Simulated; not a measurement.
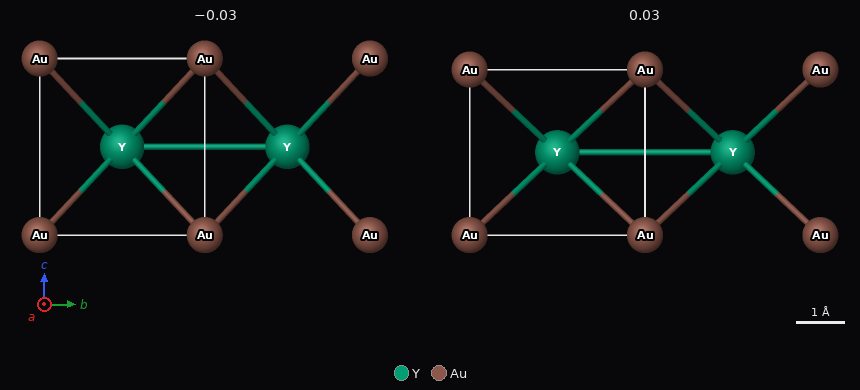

Crystalline YAu (set up in Pm-3m), under biaxial strain in the a–b plane (c relaxed, atoms fixed by symmetry), with energies (extrapolated to zero smearing) counted from the relaxed crystal, which is the row at zero. The picture shows the first and the last member. The picture is a ball-and-stick view of the cell of the calculation, repeated 1 × 2 × 1 with one cell outlined, seen along the a axis.

Computed with an electronic-structure code: DFT PBEsol, scalar-relativistic, plane waves, PAW. Settings: plane-wave cutoff 420 eV; k-point mesh 12 × 12 × 12; occupations gaussian; smearing width 0.1 eV; no spin polarisation; force threshold 0.008 eV/Å.

```json
{"strain": "−0.03", "energy (meV/atom)": "19.72", "a (Å)": "3.443", "c (Å)": "3.681"}
{"strain": "−0.02", "energy (meV/atom)": "9.72", "a (Å)": "3.479", "c (Å)": "3.623"}
{"strain": "−0.01", "energy (meV/atom)": "2.49", "a (Å)": "3.514", "c (Å)": "3.582"}
{"strain": "0.0", "energy (meV/atom)": "0.00", "a (Å)": "3.550", "c (Å)": "3.550"}
{"strain": "0.01", "energy (meV/atom)": "2.43", "a (Å)": "3.585", "c (Å)": "3.519"}
{"strain": "0.02", "energy (meV/atom)": "?", "a (Å)": "?", "c (Å)": "?"}
{"strain": "0.03", "energy (meV/atom)": "19.54", "a (Å)": "3.656", "c (Å)": "3.451"}
```

Estimate the missing row from the others, and compare with the calculation.

Answer. A parabola through three neighbouring rows (0.0, 0.01, 0.03) gives, with Lagrange weights, (−0.3333)(0.00) + (1.0000)(2.43) + (0.3333)(19.54) = 8.94 meV/atom. The calculation gives 9.20 meV/atom (a = 3.621 Å, c = 3.486 Å). The estimate is 0.26 meV/atom too low. From the first member to the last: Y–Y 3.681 → 3.451 Å, Y–Y 3.443 → 3.656 Å, Au–Y 3.052 → 3.108 Å.

The whole series:

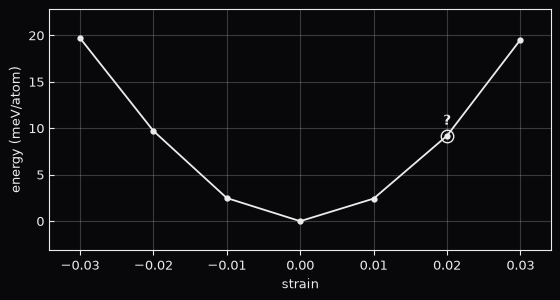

Wall time of the runs with 2 atoms in the input, where recorded: PBEsol single point, 3.2 s; PBEsol cell relaxation (6 runs), 30 to 38 s each. They ran on one thread (processor not recorded). This isn't a like-for-like benchmark. The program was a development build.
